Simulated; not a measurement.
ZrIr

```
Zr Ir
1.0
     0.00000    3.32148    0.00000
     0.00000    0.00000    3.32148
     3.32148    0.00000    0.00000
Zr Ir
1 1
Direct
  0.50000 0.50000 0.48981
  0.00000 0.00000 0.00484
```

Space group P4mm; changed on purpose from its base cell (mode 4 frozen in at -0.033 Å, equal normal strain along x, y and z +0.0167); computed pressure about −9 GPa in this cell; computed without spin polarisation.

The calculation used DFT PBEsol, scalar-relativistic, plane waves, PAW.

### What can the converged valence pseudo-density and electron localisation function tell about the bonding?

Zr–Ir (2.85 Å): the density is about 0.32 e/Å³ at the midpoint; the ELF is about 0.30 at the midpoint; no shared electron pair shows on this line.
Zr–Ir (2.91 Å): the density is about 0.29 e/Å³ at the midpoint; the ELF is about 0.30 at the midpoint (no shared electron pair shows on this line).

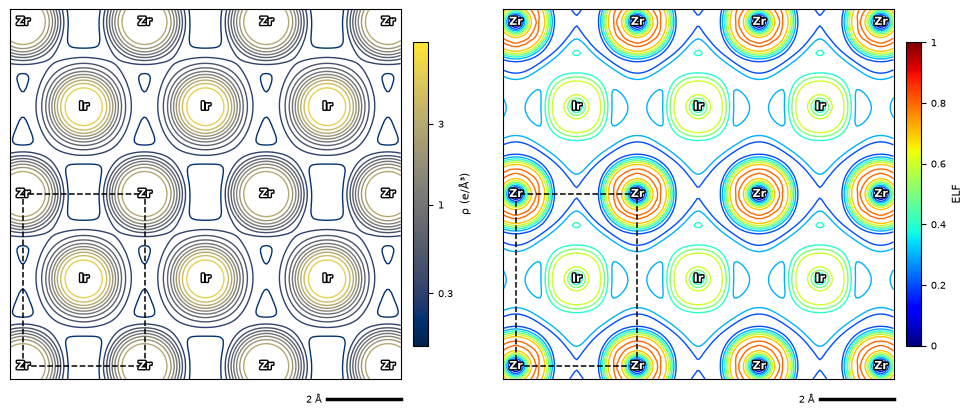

Computed valence pseudo-density and electron localisation function on the (011̄) plane of the conventional cell, in this order. 

In a PAW calculation such maps are meaningful between the atoms, not at the nuclei.

Time and hardware: the PBEsol single point behind this (2 atoms in its input) took 37 s on one thread of Arm Neoverse N1, with a peak memory of 0.47 GiB. The command was `dft run input.yaml --threads 1 --pin off --max-ram 2048MiB --backend cpu --events-out ev --progress --plain --runs-dir out`. The host was shared, and the program was a development build.
